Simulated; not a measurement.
# LiZn$_{18}$O$_{18}$ (cell with a defect): what the fields show

Input file:

```
crystal:
  lattice:
    - [-1.0e-10, -5.680065669, -5.2931776513]
    - [-4.9190811645, 2.8400328345, -5.2931776513]
    - [4.9190811645, 2.8400328344, -5.2931776513]
  atoms:
    - { symbol: Zn, position: [0.388688156, 0.0553548227, 0.0553548227] }
    - { symbol: Zn, position: [0.0553548227, 0.388688156, 0.0553548227] }
    - { symbol: Zn, position: [0.388688156, 0.7220214894, 0.388688156] }
    - { symbol: Zn, position: [0.388688156, 0.388688156, 0.7220214894] }
    - { symbol: Zn, position: [0.0553548227, 0.0553548227, 0.388688156] }
    - { symbol: Zn, position: [0.7088008691, 0.7210976929, 0.0640506452], spin: 0.1 }
    - { symbol: Zn, position: [0.7220214894, 0.388688156, 0.388688156] }
    - { symbol: Zn, position: [0.0572367678, 0.7218427846, 0.7333627231], spin: 0.1 }
    - { symbol: Zn, position: [0.7303913422, 0.0478094726, 0.7164233601], spin: 0.1 }
    - { symbol: Zn, position: [0.4442437116, 0.4442437116, 0.1109103782] }
    - { symbol: Zn, position: [0.1124020503, 0.7740263358, 0.1098714978], spin: 0.1 }
    - { symbol: Zn, position: [0.4442437116, 0.1109103782, 0.4442437116] }
    - { symbol: Zn, position: [0.4442437116, 0.7775770449, 0.7775770449] }
    - { symbol: Zn, position: [0.1109103782, 0.4442437116, 0.4442437116] }
    - { symbol: Zn, position: [0.7684281183, 0.1128006741, 0.1099144544], spin: 0.1 }
    - { symbol: Zn, position: [0.7775770449, 0.7775770449, 0.4442437116] }
    - { symbol: Zn, position: [0.1074078289, 0.1150555373, 0.7877437473], spin: 0.1 }
    - { symbol: Zn, position: [0.7775770449, 0.4442437116, 0.7775770449] }
    - { symbol: O, position: [0.2623196218, 0.9289862884, 0.9289862884] }
    - { symbol: O, position: [0.9289862884, 0.2623196218, 0.9289862884] }
    - { symbol: O, position: [0.2623196218, 0.5956529551, 0.2623196218] }
    - { symbol: O, position: [0.2623196218, 0.2623196218, 0.5956529551] }
    - { symbol: O, position: [0.9289862884, 0.9289862884, 0.2623196218] }
    - { symbol: O, position: [0.5956529551, 0.5956529551, 0.9289862884] }
    - { symbol: O, position: [0.5956529551, 0.2623196218, 0.2623196218] }
    - { symbol: O, position: [0.9289862884, 0.5956529551, 0.5956529551] }
    - { symbol: O, position: [0.5956529551, 0.9289862884, 0.5956529551] }
    - { symbol: O, position: [0.3178751773, 0.3178751773, 0.984541844] }
    - { symbol: O, position: [0.9916054811, 0.6473350939, 0.9831990424], spin: 0.1 }
    - { symbol: O, position: [0.3178751773, 0.984541844, 0.3178751773] }
    - { symbol: O, position: [0.3178751773, 0.6512085106, 0.6512085106] }
    - { symbol: O, position: [0.984541844, 0.3178751773, 0.3178751773] }
    - { symbol: O, position: [0.6510443452, 0.9891672429, 0.9928345848], spin: 0.1 }
    - { symbol: O, position: [0.6512085106, 0.6512085106, 0.3178751773] }
    - { symbol: O, position: [0.9739942156, 0.9826783656, 0.6576277974], spin: 0.1 }
    - { symbol: O, position: [0.6512085106, 0.3178751773, 0.6512085106] }
    - { symbol: Li, position: [0.9377498788, 0.9277462156, 0.9361412198], spin: 0.1 }
  host:
    lattice:
      - [3.279387443, 0.0, 0.0]
      - [-1.6396937215, 2.8400328345, 0.0]
      - [0.0, 0.0, 5.2931776513]
    atoms:
      - { symbol: Zn, position: [0.6666666667, 0.3333333333, 0.5006021986] }
      - { symbol: Zn, position: [0.3333333333, 0.6666666667, 0.0006021986] }
      - { symbol: O, position: [0.6666666667, 0.3333333333, 0.8797078014] }
      - { symbol: O, position: [0.3333333333, 0.6666666667, 0.3797078014] }
basis:
  ecutwfc: 420
  xc_grid: 2
kpoints:
  mp_grid: { grid: [2, 2, 2], shift: [0.5, 0.5, 0.5] }
hamiltonian:
  xc: pbe
scf:
  occupations: { method: gaussian, width: 0.02 }
  lower_state_search: "off"
output:
  forces: true
  stress: false
  eigenvalues: true
  populations: true
  charged_corrections:
    defect_position: [0.93055556, 0.93055556, 0.93055556]
    epsilon: [[10.5641, 0.0, 0.0], [0.0, 10.5641, 0.0], [0.0, 0.0, 11.6128]]
  write_density: true
  write_potential: true
  elf: true
  volumetric_format: npy
magnetization:
  spin_polarized: true
relax:
  adjacent_minimum: "off"
  f_tol: 0.03
  max_steps: 40
```

Command:

```sh
dft run input.yaml --threads 8 --pin off --max-ram 16384MiB --backend cpu --events-out ev --progress --plain --runs-dir out
```

The fields are those of the run's last geometry, not of the input's.

Spin-polarised.

Level of theory: DFT PBE, scalar-relativistic, plane waves, PAW.

Core electrons are frozen (PAW), and the valence fields are smoothed inside the atomic spheres.

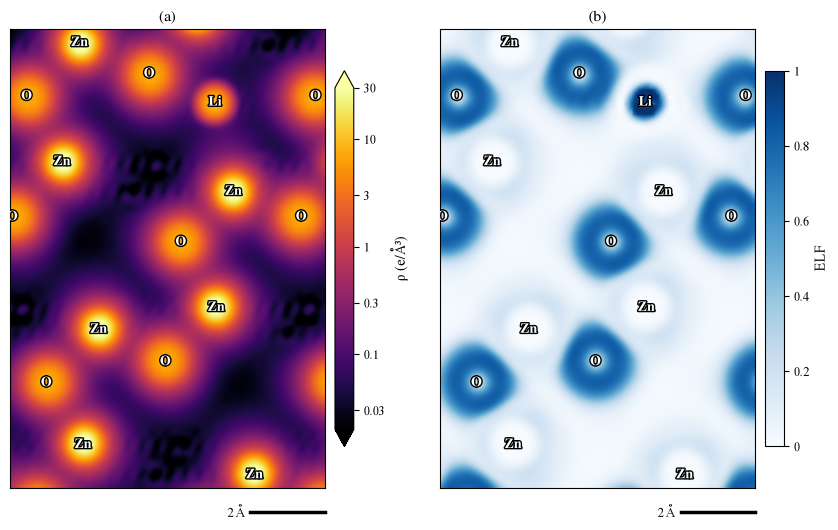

Figure 1. (a) valence charge density (pseudo); (b) ELF on the (011̄) plane of the calculation cell.

> What does the map show?

- The plane passes through Zn, O and Li nuclei.
- Li–O (1.91 Å): ρ is about 0.42 e/Å³ halfway; the ELF peaks at about 0.80 in the valence shell of O, 0.6 Å from its nucleus, and is about 0.50 at the midpoint.
- Zn–O (1.96 Å): ρ at the midpoint is about 0.63 e/Å³; the ELF peaks at about 0.85 in the valence shell of O, 0.6 Å from its nucleus, and is about 0.25 at the midpoint (no shared electron pair shows on this line).
- Zn–O (2.01 Å): ρ is about 0.56 e/Å³ halfway; the ELF peaks at about 0.85 in the valence shell of O, 0.6 Å from its nucleus, and is about 0.25 at the midpoint; no shared electron pair shows on this line.
- Zn–O (2.05 Å): ρ at the midpoint is about 0.5 e/Å³; the ELF peaks at about 0.85 in the valence shell of O, 0.6 Å from its nucleus, and is about 0.20 at the midpoint; no shared electron pair shows on this line.
- The density dies away to nearly zero in the voids.
- The features right at Li lie inside the PAW spheres, where the map follows smoothed inner orbitals and isn't to be read closely.

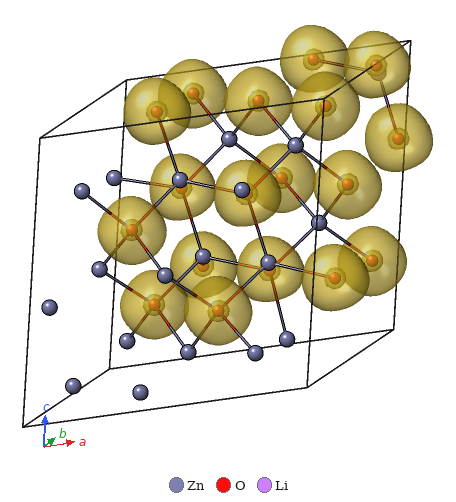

Figure 2. Isosurface of the ELF at 0.6 (yellow), seen slightly off an axis. Only the valence region is drawn (cores and ρ < 0.01 e/Å³ removed). Sticks mark near contacts.

> Identify the bonds, lone pairs and shells in this picture.

The surface consists of 18 regions wrapped around O (the valence shell of each), counted in one cell of 37 atoms. Any copies at cell faces, edges or corners count once. Profiles from the grid: Zn–O (1.93 Å): the ELF peaks at about 0.80 in the valence shell of O, 0.6 Å from its nucleus, and is about 0.25 at the midpoint: no localised pair shows between them.

> Does the calculation make it a metal, or give it a gap?

It has no gap at the Fermi level in this calculation.

Timing: the PBE relaxation behind this (37 atoms in its input) took 2.9 min on 8 threads of Arm Neoverse V1, with a peak memory of 3.4 GiB. The machine was shared, and the program was a development build.
